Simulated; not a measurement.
**Single-point calculation of NbTe2 (part 2 of 2)**

NbTe2 (C2/m, 9 atoms in the cell); DFT PBE+U, scalar-relativistic, plane waves, PAW, Ueff = 2 eV on Nb atom 1 d; Ueff = 2 eV on Nb atom 2 d; Ueff = 2 eV on Nb atom 3 d, spin-polarised; cutoff 420 eV, 5×5×2 k-mesh, Gaussian smearing of 0.05 eV, collinear spins. The structure derives from an entry of the Crystallography Open Database. It belongs to a series of runs on one base structure; here: random orbitals: random, high filling.

Geometry of the input (Å; fractional positions):
```
7.3682  -1.8210  0.0000
7.3682  1.8210  0.0000
-3.2700  0.0000  8.7862
Nb 0.6397  0.6397  0.2912
Nb 0.3603  0.3603  0.7088
Nb 0.0000  0.0000  0.0000
Te 0.2970  0.2970  0.3792
Te 0.7030  0.7030  0.6208
Te 0.9961  0.9961  0.6902
Te 0.0039  0.0039  0.3098
Te 0.6497  0.6497  0.0096
Te 0.3503  0.3503  0.9904
```

**The program's output, continued**
```
SCF iter  41: F=-55533.427098 eV  HF=-55533.427098 eV  |F-HF|=4.03e-9  |Δ(HF+E_count)|=   2.33e-6  Δρ=2.70e-6 (↑2.70e-6 ↓2.22e-6)  dr2=3.85e-8  dr2_m=1.01e-8  M=-0.075 μB ∫|m|=0.185 μB  β_m=0.99  ethr=1.03e-11  ⟨swp⟩=12.4  Hψ=31059  notcnv=0
iter 42 did not close the SCF: its close was put off for a magnetic moment that had not settled (scf_convergence_deferred on its scf_iter line)
SCF iter  42: F=-55533.427097 eV  HF=-55533.427097 eV  |F-HF|=4.91e-8  |Δ(HF+E_count)|=   3.60e-7  Δρ=4.52e-6 (↑4.52e-6 ↓2.40e-6)  dr2=3.63e-8  dr2_m=2.36e-8  M=-0.076 μB ∫|m|=0.189 μB  β_m=0.99  ethr=1.03e-11  ⟨swp⟩=6.4  Hψ=28308  notcnv=0
iter 43 did not close the SCF: its close was put off for a magnetic moment that had not settled (scf_convergence_deferred on its scf_iter line)
SCF iter  43: F=-55533.427098 eV  HF=-55533.427098 eV  |F-HF|=6.62e-10  |Δ(HF+E_count)|=   4.88e-7  Δρ=6.28e-7 (↑6.28e-7 ↓6.06e-7)  dr2=1.17e-9  dr2_m=7.13e-10  M=-0.075 μB ∫|m|=0.184 μB  β_m=1.00  ethr=1.03e-11  ⟨swp⟩=6.4  Hψ=28880  notcnv=0
iter 44 did not close the SCF: its close was put off for a magnetic moment that had not settled (scf_convergence_deferred on its scf_iter line)
SCF iter  44: F=-55533.427098 eV  HF=-55533.427098 eV  |F-HF|=5.38e-10  |Δ(HF+E_count)|=   2.82e-9  Δρ=4.36e-7 (↑4.36e-7 ↓3.74e-7)  dr2=3.05e-10  dr2_m=3.21e-10  M=-0.075 μB ∫|m|=0.184 μB  β_m=1.00  ethr=1.00e-12  ⟨swp⟩=5.0  Hψ=21721  notcnv=0
SCF iter  45: F=-55533.427098 eV  HF=-55533.427098 eV  |F-HF|=3.64e-11  |Δ(HF+E_count)|=   4.62e-9  Δρ=2.36e-7 (↑2.36e-7 ↓1.84e-7)  dr2=2.09e-10  dr2_m=7.79e-11  M=-0.075 μB ∫|m|=0.184 μB  ethr=1.00e-12  ⟨swp⟩=5.1  Hψ=22223  notcnv=0
WARN: hamiltonian.hubbard: on 4 of 6 specified blocks the occupation matrix of this SCF's result fails the test of the specified filling. At site 0 ↑ (sites count from 0 in the list of atoms of the cell that this SCF solves) the least filled combination of the orbitals specified full has occupation 0.436, and the fullest combination of the orbitals specified empty has occupation 0.498; the filling counts as kept where the first is at least 0.75 and exceeds the second by more than 0.25. The same holds at site 1 ↑, site 2 ↑, site 2 ↓. The state of this SCF's result may not hold the specified filling, though these bounds can also misjudge a state that does. This warning does not say which state is lower in energy, or whether the specified filling is a self-consistent state at all; see hamiltonian.hubbard.sites[].starting_ns, Limitations, and scf.initial_density.shell_occupations in the input reference
SCF 1 converged in 45 iterations: F = -55533.427098 eV  dr2 = 2.09e-10
  greatest PAW one-centre occupation: 0.998 electrons in one spin orbital (limit 2), on the Nb atom at site 0 (counted from 0), in its partial waves of l = 0
SCF converged after 45 iterations
Magnetization: -0.0746 μB (67.4627 up, 67.5373 down)
Absolute magnetization: 0.1850 μB (∫|ρ↑−ρ↓|, with the PAW one-centre terms)
Spin contamination: 0.0055 ħ² per cell (⟨S²⟩ above its minimum at these occupations)
Per-site moments (μB) at R_I (Å): [(0.015472307614435216, 1.11166299784782), (0.015379963229595657, 1.11166299784782), (-0.07993375881107524, 1.1705310782271576), (-0.005782521063084062, 1.1693409126975423), (-0.005779946289272071, 1.1693409126975423), (-6.819919305293669e-5, 1.1367882925210373), (-7.715619899826331e-5, 1.136788292521038), (0.0016736211845765475, 1.11166299784782), (0.0016791471652320832, 1.11166299784782)]
Free energy (F): -55533.427098 eV
Harris-Foulkes:  -55533.427098 eV  (|F-HF|=3.64e-11)
Internal energy: -55533.425444 eV  (E = F + TS)
E sigma→0 (E₀):  -55533.426271 eV
Entropy (-TS):   -0.001653 eV (-0.184 meV/atom)
Fermi energy:    11.922908 eV
--- Per-component energies (eV) ---
  E_band       = -1716.934989
  E_kinetic    = 2266.196699
  E_local      = -9790.594540  (includes V_loc(G=0)·N_el)
  E_nonlocal   = -1500.967926
  E_hartree    = 5588.173505
  E_xc         = -1273.212339
  E_vxc        = -1265.155592  (∫ρ·V_xc dr)
  E_hubbard    = 7.252758  (on-site DFT+U / exact-exchange correction)
  E_vhub       = 1.321318  (the Hubbard potential's part of the band-sum identity)
  E_paw        = -37195.788498  (= ΣΔE_a)
  E_vpaw       = -2604.081242  (= ΣTr[D̂ρ^β])
  E_aug_tail   = -0.001075  (compensation charges beyond the density's cutoff)
  E_ewald      = -13634.484028
  E_smearing   = -0.001653  (= −TS)
  E_closure    = 0.000000  (closes the sum)
  Σ components = -55533.427098   (vs F -55533.427098, Δ=0.00e0)
--- Specified on-site occupations, and those of the state reported ---
  electrons in the specified blocks: 3.4500 specified, 13.1842 found
  site 2 (l=d) ↑: largest change of an orbital's occupation 0.5526; electrons 1.0500 specified, 2.1715 found; spectral distance 0.8869
  site 2 (l=d) ↓: largest change of an orbital's occupation 0.5455; electrons 0.1000 specified, 2.2806 found; spectral distance 0.9990
  site 0 (l=d) ↑: largest change of an orbital's occupation 0.5348; electrons 1.0500 specified, 2.1944 found; spectral distance 0.9382
  site 1 (l=d) ↑: largest change of an orbital's occupation 0.5303; electrons 1.0500 specified, 2.1943 found; spectral distance 0.9382
  site 1 (l=d) ↓: largest change of an orbital's occupation 0.4679; electrons 0.1000 specified, 2.1717 found; spectral distance 0.9337
  site 0 (l=d) ↓: largest change of an orbital's occupation 0.4679; electrons 0.1000 specified, 2.1717 found; spectral distance 0.9336
--- Forces (eV/Å), atoms counted from 1 ---
  atom   1  Nb    -0.20600251    -0.00000263    -0.54435244
  atom   2  Nb     0.20600192     0.00000222     0.54435521
  atom   3  Nb    -0.00000125     0.00000037    -0.00000559
  atom   4  Te     0.06395303     0.00000141     0.05638323
  atom   5  Te    -0.06395449    -0.00000111    -0.05638582
  atom   6  Te    -0.03030298    -0.00000015    -0.02009314
  atom   7  Te     0.03030446    -0.00000012     0.02009235
  atom   8  Te    -0.06136437    -0.00000076     0.05294643
  atom   9  Te     0.06136642     0.00000082    -0.05294059
  max |Σ_I F_I| component: 3.52e-7 eV/Å
--- Stress (GPa, compression-positive) ---
        1.930950      -0.000000       0.240061
       -0.000000       2.314296      -0.000003
        0.240061      -0.000003       1.222894
  P = ⅓ Tr σ = 1.8227 GPa (18.227 kbar)
--- Band table (eV; the first three rows and the last of 52) ---
  k-point 0 ↑: bands = ["-43.2988", "-43.2974", "-43.1336", "-24.7941", "-24.7890", "-24.7872", "-24.7849", "-24.7693", "-24.7682", "-24.7508", "-24.7500", "-24.7465", "-24.7450", "-24.7346", "-24.7344", "-24.7326", "-24.7318", "-24.7291", "-24.7271", "-24.7238", "-24.7233", "-24.7226", "-24.7199", "-24.7193", "-24.7128", "-24.7023", "-24.7016", "-24.6990", "-24.6961", "-24.6811", "-24.6777", "-24.6724", "-24.6673", "-19.4476", "-19.4227", "-19.4037", "-19.3967", "-19.3463", "-19.3069", "-19.2496", "-19.2233", "-19.0351", "-0.8132", "0.2950", "0.4781", "0.8896", "0.9432", "1.3314", "6.2335", "7.2574", "7.2617", "7.5268", "7.9914", "8.4816", "9.3969", "9.7042", "9.9685", "9.9952", "10.3304", "10.7933", "10.8529", "11.0208", "11.3635", "11.4140", "11.5176", "11.6233", "11.8442", "12.2813", "12.5110", "12.7731", "12.8675", "13.7198", "13.7563", "14.1529", "14.4775", "14.4967", "14.8068", "15.0266", "15.2059", "15.4147", "15.7336", "16.3443", "16.9135"]
  k-point 1 ↑: bands = ["-43.2985", "-43.2978", "-43.1336", "-24.7941", "-24.7890", "-24.7872", "-24.7849", "-24.7710", "-24.7668", "-24.7509", "-24.7498", "-24.7466", "-24.7450", "-24.7347", "-24.7343", "-24.7321", "-24.7320", "-24.7304", "-24.7261", "-24.7240", "-24.7231", "-24.7224", "-24.7198", "-24.7193", "-24.7128", "-24.7022", "-24.7017", "-24.6990", "-24.6961", "-24.6810", "-24.6776", "-24.6724", "-24.6673", "-19.4599", "-19.4108", "-19.4053", "-19.3950", "-19.3442", "-19.3050", "-19.2497", "-19.2261", "-19.0360", "-0.4540", "-0.4188", "0.5875", "0.9030", "1.1738", "1.3805", "6.5570", "6.7187", "7.0356", "7.2557", "8.6105", "8.8576", "9.6119", "9.8423", "9.9816", "10.0231", "10.1399", "10.4299", "10.8434", "10.9659", "11.1272", "11.2728", "11.3563", "11.8138", "11.9930", "12.1057", "12.3562", "12.8820", "12.9100", "13.5948", "13.6270", "14.2527", "14.2902", "14.5016", "14.8571", "15.0344", "15.4005", "15.5543", "16.0055", "16.2116", "16.8352"]
  k-point 2 ↑: bands = ["-43.2969", "-43.2960", "-43.1324", "-24.7966", "-24.7904", "-24.7831", "-24.7810", "-24.7666", "-24.7653", "-24.7528", "-24.7514", "-24.7456", "-24.7439", "-24.7361", "-24.7355", "-24.7318", "-24.7310", "-24.7289", "-24.7272", "-24.7251", "-24.7250", "-24.7211", "-24.7163", "-24.7162", "-24.7144", "-24.7009", "-24.6996", "-24.6993", "-24.6978", "-24.6805", "-24.6776", "-24.6717", "-24.6675", "-19.4547", "-19.4419", "-19.4215", "-19.4150", "-19.3310", "-19.3199", "-19.2572", "-19.2276", "-19.0343", "-0.4074", "0.5762", "0.7542", "0.9458", "1.1412", "1.4262", "6.7521", "7.3896", "7.5916", "7.7175", "7.9535", "8.6429", "9.0675", "9.1030", "9.3625", "9.6552", "9.7917", "9.8733", "9.9342", "10.2284", "10.5223", "10.6968", "11.0666", "11.3434", "11.7020", "12.3068", "12.4099", "12.6260", "13.1929", "13.3939", "13.6238", "14.0621", "14.1127", "14.4300", "14.6029", "15.2000", "15.3229", "15.5423", "15.7194", "17.4922", "18.1718"]
  k-point 25 ↓: bands = ["-43.2819", "-43.2818", "-43.1835", "-24.7970", "-24.7933", "-24.7765", "-24.7750", "-24.7636", "-24.7602", "-24.7545", "-24.7539", "-24.7437", "-24.7433", "-24.7380", "-24.7370", "-24.7308", "-24.7303", "-24.7298", "-24.7285", "-24.7269", "-24.7258", "-24.7215", "-24.7198", "-24.7108", "-24.7104", "-24.7030", "-24.7020", "-24.6966", "-24.6965", "-24.6801", "-24.6789", "-24.6705", "-24.6687", "-19.5086", "-19.4909", "-19.4690", "-19.3758", "-19.3423", "-19.3025", "-19.2659", "-19.2628", "-19.1081", "0.7714", "0.9799", "1.0361", "1.1611", "1.4657", "1.5564", "6.7015", "6.7967", "7.3864", "7.5384", "7.7930", "7.9829", "8.7130", "8.9451", "9.0171", "9.1094", "9.2929", "9.4369", "9.6852", "9.8300", "10.0349", "10.1905", "10.2487", "10.7893", "11.0897", "11.3184", "12.9199", "13.4066", "13.9227", "13.9624", "14.0642", "14.1225", "14.2142", "14.3117", "14.6712", "15.0846", "15.1559", "15.3663", "15.6263", "17.3926", "17.5096"]
Occupation matrices written to [file]
--- Löwdin populations: 9 sites ---
  site symbol       q [e]    m [muB]
     0     Nb     12.9661     0.0234
     1     Nb     12.9661     0.0232
     2     Nb     13.0213    -0.1107
     3     Te     15.9605    -0.0094
     4     Te     15.9605    -0.0094
     5     Te     15.9116    -0.0003
     6     Te     15.9116    -0.0004
     7     Te     15.8999     0.0044
     8     Te     15.8999     0.0044
  spilling = 0.003722 (of n_electrons = 135.000000)
--- Occupation matrices: 3 shells (run DFT+U table (all-electron-ortho-atomic); ε = 1.47e-3) ---
  Nb0 d_4D: site group Cs (m)
  Nb0 d_4D up     Tr n = 2.1944  λ = 0.348 0.432 0.446 0.468 0.500  [x2-y2 0.88 A'(1.00) | z2 0.94 A'(1.00) | yz 1.00 A''(1.00) | xy 1.00 A''(1.00) | xz 0.89 A'(1.00)]
  Nb0 d_4D dn     Tr n = 2.1717  λ = 0.340 0.429 0.444 0.471 0.488  [x2-y2 0.85 A'(1.00) | z2 0.95 A'(1.00) | yz 0.96 A''(1.00) | xy 0.96 A''(1.00) | xz 0.88 A'(1.00)]
  specified occupation → Nb0 d_4D up: matrix, ‖Δ‖_F = 1.0016, Tr Δ = -1.1444, displaced = 1.1070, d_λ = 0.9382; orbital distance = 1.3873
  specified occupation → Nb0 d_4D dn: matrix, ‖Δ‖_F = 0.9336, Tr Δ = -2.0717, displaced = 1.0358, d_λ = 0.9336; orbital distance = 0.0000
  Nb1 d_4D: site group Cs (m)
  Nb1 d_4D up     Tr n = 2.1943  λ = 0.348 0.432 0.446 0.468 0.500  [x2-y2 0.88 A'(1.00) | z2 0.94 A'(1.00) | yz 1.00 A''(1.00) | xy 1.00 A''(1.00) | xz 0.89 A'(1.00)]
  Nb1 d_4D dn     Tr n = 2.1717  λ = 0.340 0.429 0.444 0.471 0.488  [x2-y2 0.85 A'(1.00) | z2 0.95 A'(1.00) | yz 0.96 A''(1.00) | xy 0.96 A''(1.00) | xz 0.88 A'(1.00)]
  specified occupation → Nb1 d_4D up: matrix, ‖Δ‖_F = 0.9939, Tr Δ = -1.1443, displaced = 1.1025, d_λ = 0.9382; orbital distance = 1.2156
  specified occupation → Nb1 d_4D dn: matrix, ‖Δ‖_F = 0.9337, Tr Δ = -2.0717, displaced = 1.0359, d_λ = 0.9337; orbital distance = 0.0000
  Nb2 d_4D: site group C2h (2/m)
  Nb2 d_4D up     Tr n = 2.1715  λ = 0.294 0.416 0.428 0.481 0.552  [x2-y2 0.76 Ag(1.00) | z2 0.79 Ag(1.00) | xy 0.99 Bg(1.00) | yz 0.99 Bg(1.00) | xz 0.63 Ag(1.00)]
  Nb2 d_4D dn     Tr n = 2.2806  λ = 0.302 0.420 0.439 0.554 0.565  [x2-y2 0.76 Ag(1.00) | z2 0.78 Ag(1.00) | xy 0.98 Bg(1.00) | yz 0.98 Bg(1.00) | xz 0.63 Ag(1.00)]
  specified occupation → Nb2 d_4D up: matrix, ‖Δ‖_F = 1.0187, Tr Δ = -1.1215, displaced = 1.1134, d_λ = 0.8869; orbital distance = 1.3709
  specified occupation → Nb2 d_4D dn: matrix, ‖Δ‖_F = 0.9990, Tr Δ = -2.1806, displaced = 1.0903, d_λ = 0.9990; orbital distance = 0.0000
  Tr n, λ and their labels are of the run-group-symmetrised matrices; stabiliser: 4 of 8 elements of G0×{1,Θ} (closed), max defect 5.5e-5 at τ = 3.1e-4
```

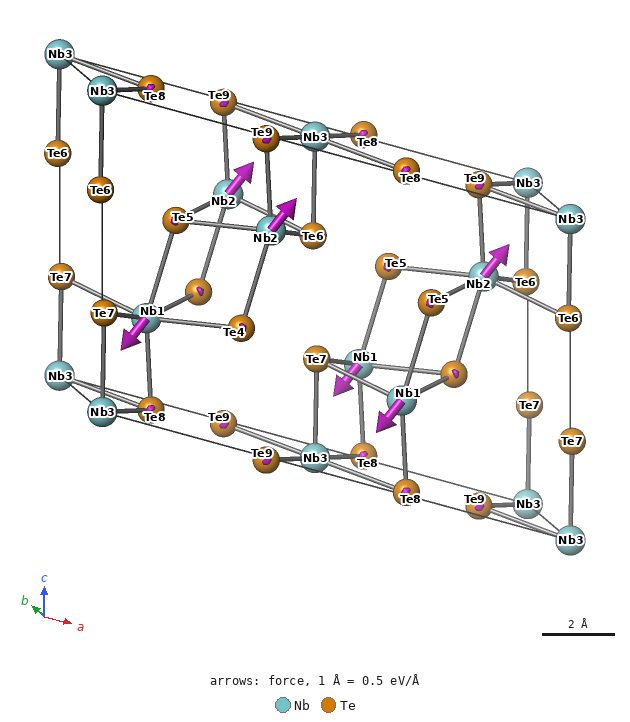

*Forces on the atoms as pink arrows (ball-and-stick view of the cell 2 times as large as that of the calculation, set on its symmetry axes, seen slightly off an axis; atoms are numbered from 1 in the order of the input); the smallest are left out.*

The largest act on Nb1, Nb2 (0.58 eV/Å). The geometry is not a stationary point of this energy.

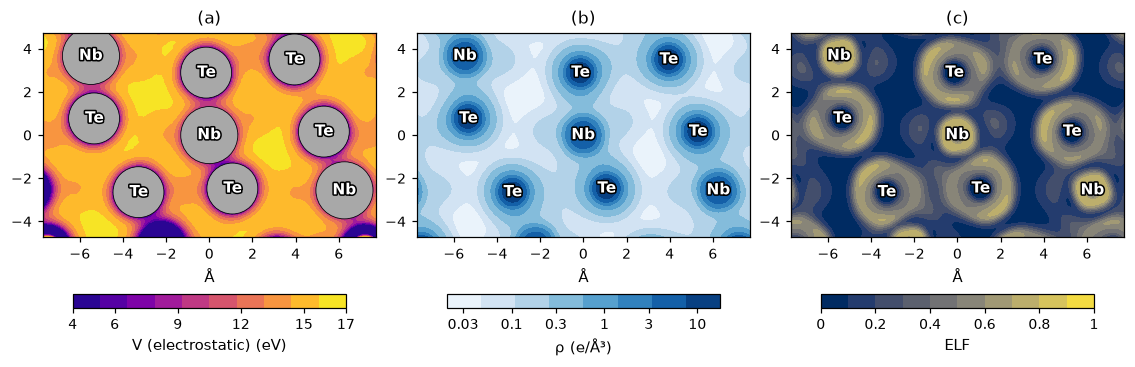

*(a) electrostatic potential energy of an electron; (b) valence electron density; (c) electron localisation function on the (010) plane of the conventional cell. Grey discs, where drawn, cover atomic cores.*

Atoms in the plane: Nb and Te. Nb–Te (2.69 Å): ρ at the midpoint is about 0.45 e/Å³; the ELF is about 0.50 at the midpoint. Nb–Te (2.90 Å): ρ at the midpoint is about 0.34 e/Å³; the ELF peaks at about 0.70 between the atoms (a covalent bond). Away from the nuclei the density in this plane falls to 0.02 e/Å³ at its lowest. The strong features right at Nb lie inside the PAW spheres (semicore, d or f shells) and say nothing about bonding. Outside the cores the potential energy rises away from the atoms and is highest about 2.5 Å from the nearest atoms; outside the discs it spans about 11 eV, and its zero is arbitrary. The plotted fields are those of the smooth pseudo-waves, so they aren't physical inside the PAW spheres.

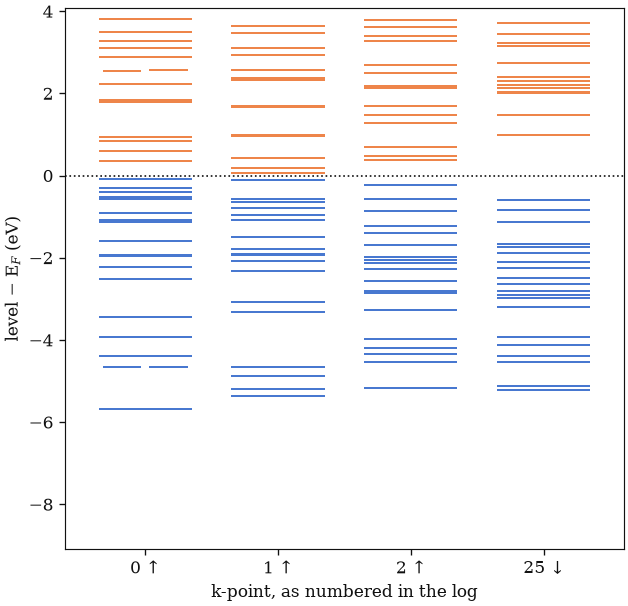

*Kohn–Sham levels near the Fermi level (dotted) at the few k-points that the log prints; levels within 0.02 eV of each other stand side by side.*

The system is metallic on the full mesh.

**Key numbers**

| quantity | value |
| --- | --- |
| outcome | converged |
| space group (tolerance 0.01 Å) | C2/m (12) |
| electrons treated | 135 |
| free energy | −55533.4271 eV |
| Fermi energy | 11.923 eV |
| gap on the k-point mesh | none (metallic) |
| net moment of the cell | −0.07 μB |
| integrated absolute moment | 0.18 μB |
| pressure | 1.82 GPa |
| largest force (length of the vector) | 0.582 eV/Å |
| wall time | 3.9 min (CPU time 14 min) |
| peak memory | 1.3 GiB |

**Remarks**

The program warns: the typed occupations were not kept; the occupation matrices lower the symmetry.

Hardware used: 4 threads of Intel Xeon Platinum 8259CL (Skylake/Cascade Lake). The host was shared, and the program was a development build.
